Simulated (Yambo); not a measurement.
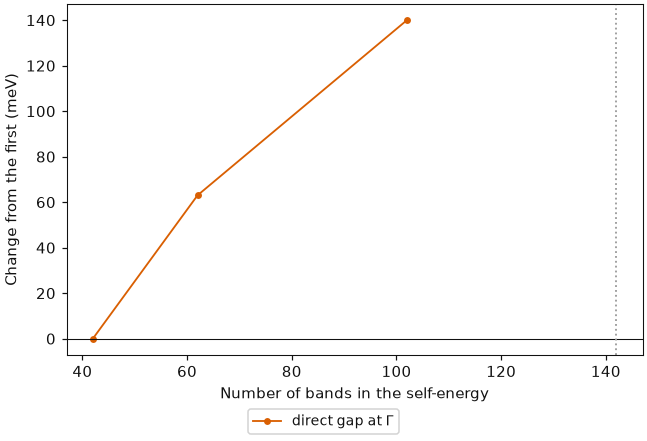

G0W0 gaps of zincblende CdSe, space group F-43m, 2 atoms in the primitive cell (cubic a = 6.141 Å) as the number of bands in the self-energy is raised, all else fixed. Method: LDA, PseudoDojo 0.4.1 SR LDA stringent, no spin polarisation, no spin-orbit coupling, 4×4×4 k mesh, 1415 eV cutoff, fixed occupations (Yambo).

```csv
number of bands in the self-energy,direct gap at Γ (eV)
42,0.882
62,0.945
102,1.022
```

### Estimate the values at 142 (dotted line), and the limit.

Lines in 1/N (N being the number of bands in the self-energy) through the last three points give 1.044 eV for the direct gap at Γ. The run gives 1.056 eV. The same form through the last three runs, this one included, points to 1.14 eV in the limit of this setting.

The k mesh is coarse (spacing up to 0.44 Å⁻¹), so the values aren't converged. Spin-orbit coupling is left out, which matters for Se. The usual form of CdSe is wurtzite, though both occur. The settings that aren't varied aren't converged either.

Cost: 4 timed runs behind this (inputs of 2 atoms) needed 28 to 74 s of wall time each, on one thread of Arm Neoverse V1. The hosts were shared with other jobs. The ground-state runs before Yambo's aren't counted.
